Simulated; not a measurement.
Input of the run:

```
crystal:
  lattice:
    - [5.1143330524, 0.0, 0.0]
    - [-2.5571665262, 4.4291423468, 0.0]
    - [0.0, 0.0, 4.7491517697]
  atoms:
    - { symbol: Ti, position: [0.3311992044, 0.0, 0.2601844592] }
    - { symbol: Ti, position: [0.0, 0.3311992044, 0.2601844592] }
    - { symbol: Ti, position: [0.6688007956, 0.6688007956, 0.2601844592] }
    - { symbol: Ti, position: [0.0, 0.6688007956, 0.7398155408] }
    - { symbol: Ti, position: [0.6688007956, 0.0, 0.7398155408] }
    - { symbol: Ti, position: [0.3311992044, 0.3311992044, 0.7398155408] }
    - { symbol: O, position: [0.0, 0.0, 0.0] }
basis:
  ecutwfc: 420
kpoints:
  mp_grid: { grid: [12, 12, 8] }
  band_path:
    path:
      - [[0.0, 0.0, 0.0], [0.5, 0.0, 0.0], [0.33333333, 0.33333333, 0.0], [0.0, 0.0, 0.0], [0.0, 0.0, 0.5], [0.5, 0.0, 0.5], [0.33333333, 0.33333333, 0.5], [0.0, 0.0, 0.5]]
      - [[0.5, 0.0, 0.5], [0.5, 0.0, 0.0]]
      - [[0.33333333, 0.33333333, 0.5], [0.33333333, 0.33333333, 0.0], [0.33333333, 0.33333333, -0.5]]
    npoints: 14
hamiltonian:
  xc: pbe
  hubbard: { sites: [{ species: Ti, l: d, u_eff: 4.0 }] }
scf:
  occupations: { method: gaussian, width: 0.1 }
  n_extra_bands: 17
output:
  forces: true
  stress: true
  eigenvalues: true
  populations: true
  dos: { projected: true, de: 0.02, nscf_kmesh: { grid: [15, 15, 10] } }
  bader: true
  write_density: true
  write_potential: true
  elf: true
  volumetric_format: npy
```

Launched with:
```bash
dft run input.yaml --threads 1 --pin off --max-ram 2560MiB --backend cpu --events-out ev --progress --plain --runs-dir out
```

What will the density of states look like?

It is a metal. The density of states at the Fermi level isn't well fixed here: it changes fast, and within 0.3 eV it runs from 3.8 to 8.9 per eV and cell. By projected weight, the states within 0.3 eV of the Fermi level are Ti 3d almost alone. The tallest peak in the window is at −7.2 eV; by projected weight it is O 2p (75 %) and Ti 3d (15 %).

The cell is at 5 GPa in this functional.

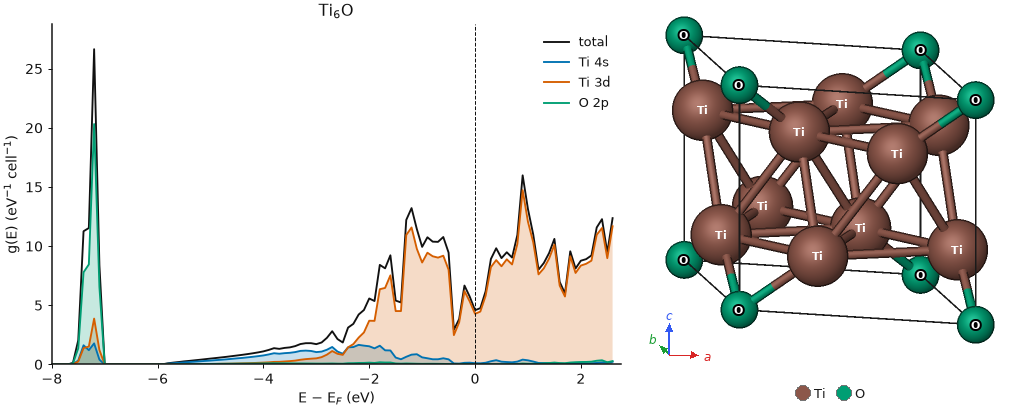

Density of states, beside the structure. Energies are counted from the Fermi level. The partial curves are projected on Löwdin-orthogonalised atomic shells.

Time and hardware: a run of the PBE+U single point behind this (7 atoms in its input) took 1.7 min of wall time on one thread of AMD EPYC 9R45 (Zen 5), with a peak memory of 2 GiB. The host was shared, so the time is rough. The program was a development build.
